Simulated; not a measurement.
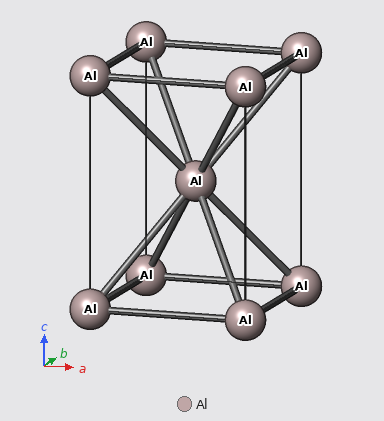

Drawn in the ball-and-stick manner and seen slightly off an axis. Lines trace the edges of the conventional unit cell.

Cell parameters: a = 2.782 Å, b = 2.943 Å, c = 4.048 Å, α = 90.00°, β = 90.00°, γ = 90.00°.

Pairs joined by sticks: Al–Al up to 2.95 Å (cut-off distances).

The composition is Al.

What kind of lattice is this?

Body-centred orthorhombic.

Determine the space group.

Immm (No. 71), with Al on 2a.

The model was built from a structure as deposited in the Crystallography Open Database. The cell was then strained or its atoms displaced on purpose. It was run through an electronic-structure code as a DFT input.

Time and hardware: the PBEsol single point behind this took 2.6 s of wall time on one thread of AMD EPYC 9R45 (Zen 5), with a peak memory of 0.45 GiB. The host was shared with other jobs. The program was a development build.
